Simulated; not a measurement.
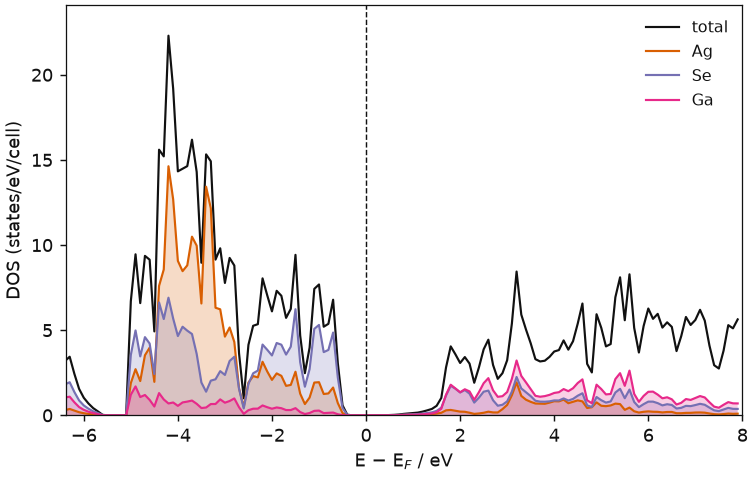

Describe the figure.

Density of states of chalcopyrite-type GaAgSe2, space group I-42d (No. 122), 8 atoms in the primitive cell (a = 5.992 Å, c = 10.883 Å (tetragonal axes)). RPBE with D3(BJ) dispersion, Ag d U = 3 eV, SPMS NC, no spin polarisation, no spin-orbit coupling, 6×6×6 k mesh in the self-consistent step, 925 eV cutoff, cold smearing of 0.15 eV. Energies are counted from the Fermi level. The partial curves are projected on Löwdin-orthogonalised atomic shells; they sum to less than the total at higher energies, where shells that weren't projected contribute.

There is a gap; over the k points computed it is 0.64 eV. By projected weight, the top eV of the valence band is Se (72 %) and Ag (25 %). The tallest peak in the window is at −4.2 eV; by projected weight it is Ag (61 %) and Se (34 %).

The density of states comes from the program's own step for it, whose mesh and broadening can differ from those of the self-consistent step. The potentials were made for another functional. Spin-orbit coupling is left out, which matters for Se. The cell is at −4 GPa in this functional.

Time and hardware: the run behind this (8 atoms in its input) took 3.5 min (wall time) on 4 threads of Arm Neoverse V1, with a peak memory of 4.6 GiB. Launch command: `dft run input.yaml --threads 4 --pin off --max-ram 10240MiB --backend cpu --events-out ev --progress --plain --runs-dir out`. The host was shared, and the program was a development build.
